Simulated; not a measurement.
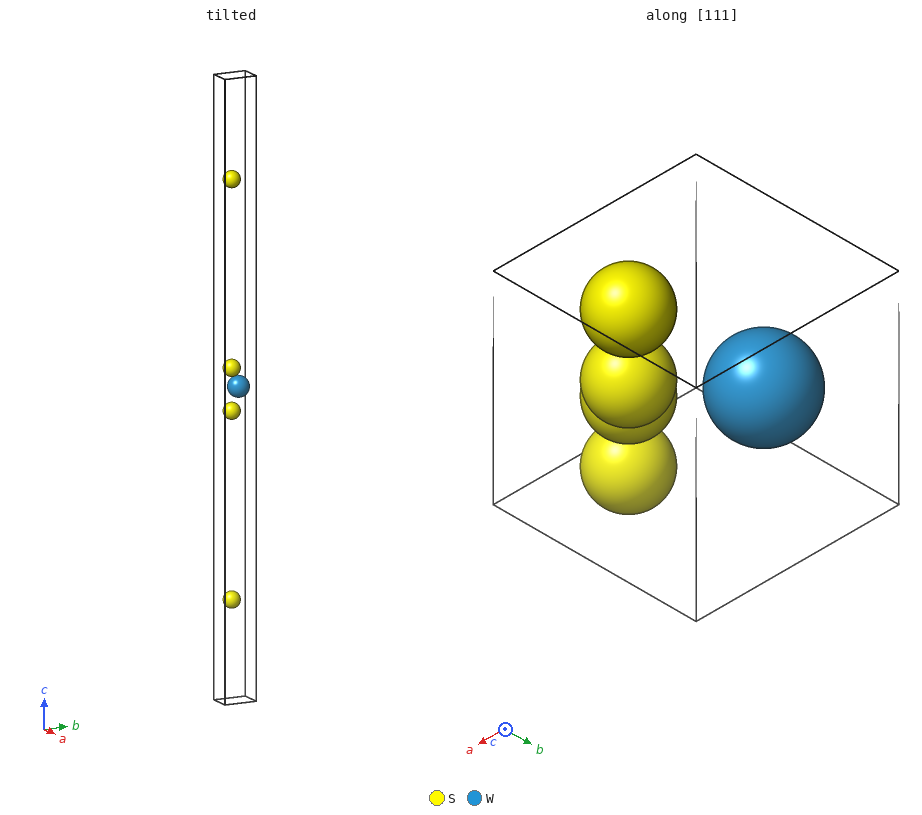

The image is a spheres-only drawing of a crystal, viewed slightly off an axis and along [111]. Thin lines show the simulation cell, with boundary atoms drawn in all their periodic places. Cell: a = 3.189 Å, b = 3.189 Å, c = 45.759 Å, α = 90.00°, β = 90.00°, γ = 120.00°.

Composition: WS4. The cell has 5 atoms, namely 1 W, 4 S. Each W has six S in a trigonal prismatic arrangement at about 2.4 Å. S takes two kinds of site: 2i with no bonds drawn; 2i with three W in a trigonal pyramidal arrangement at about 2.4 Å. Some metal-metal contacts may not be counted.

It goes back to a structure based on an entry of the Materials Project, from which, or from its relaxed cell, a slab was cut. Earlier steps of the study, as a rule a relaxation of our own, may have changed the cell and positions, so they can lie some per cent off the listed ones. It went into a calculation with the program.

Cost: the PBE single point behind this (5 atoms in its input) needed 55 s of wall time on one thread of virtual AMD Turin (Zen 5), with a peak memory of 0.58 GiB. The host was shared, and the program was a development build.
